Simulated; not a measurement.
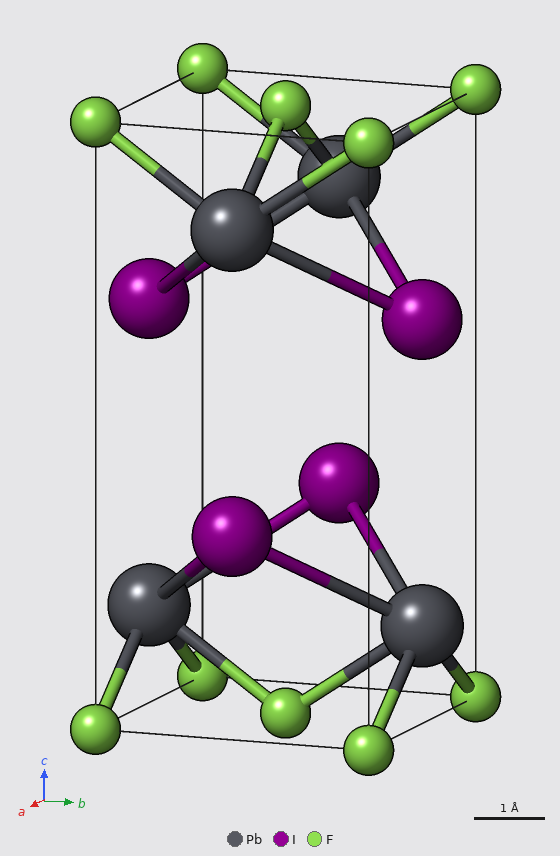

Shown here is a ball-and-stick view of the crystal, taken slightly off an axis. The lines enclose the conventional unit cell; boundary atoms appear with their images.

Bond cut-offs: F–Pb up to 2.64 Å, I–Pb up to 3.70 Å (cut-off distances).

### Work out the formula from the picture.

PbIF. The cell holds 2 Pb, 2 I, 2 F, counting shared atoms by their share.

### What space-group symmetry does the structure have?

P4/nmm (No. 129), with Pb on 2c, I on 2c and F on 2a.

### In how many dimensions do the bonds extend?

The bonds build PbIF layers parallel to (001).

The structure was taken from a measured structure from the Crystallography Open Database. Earlier steps of the study may have refined or changed the cell and positions. The program was used for an electronic-structure calculation on it.

Time and hardware: the run behind this (6 atoms in its input) needed 73 s of wall time on 2 threads of AMD EPYC 7R13 (Zen 3), with a peak memory of 1.4 GiB. The host was shared with other jobs. The program was a development build.
